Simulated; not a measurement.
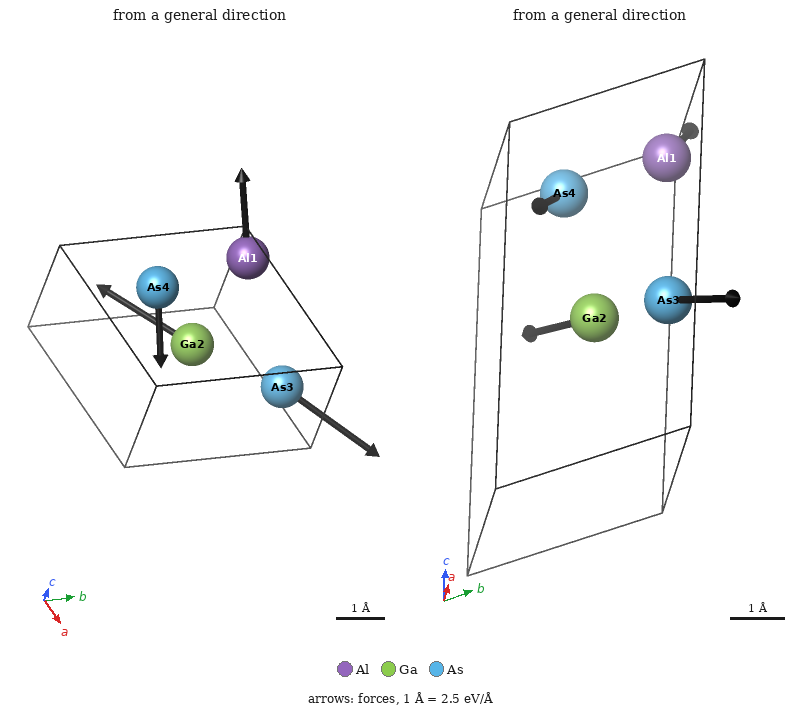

We look at a spheres-only model of the crystal from two general directions. The lines enclose the cell (the run's own, in a reduced setting); boundary atoms appear with their images. The arrows are the computed forces on the atoms.

System: AlGaAs2. Electronic-structure method: DFT r2SCAN, scalar-relativistic, plane waves, PAW. Parameters: a 500 eV plane-wave basis, k-points about 0.31 Å⁻¹ apart, Gaussian smearing of 0.05 eV, no spin polarisation.

### Is this an equilibrium geometry?

No. The atoms still feel forces of up to about 5.3 eV/Å, far above a usual threshold of 0.01 to 0.03 eV/Å.

### Mean force by element?

Mean magnitudes: about Al 3.8 eV/Å, Ga 4.9 eV/Å, As 4.3 eV/Å.

Its origin is a structure listed in the Materials Project. The cell was then strained or its atoms displaced on purpose. It was run through an electronic-structure code as a DFT input.

Timing: the r2SCAN single point behind this (4 atoms in its input) needed 1.7 min on one thread of Intel Xeon at 2.5 GHz (Skylake/Cascade Lake), with a peak memory of 0.69 GiB. The host was shared, so the time is rough. The program was a development build.
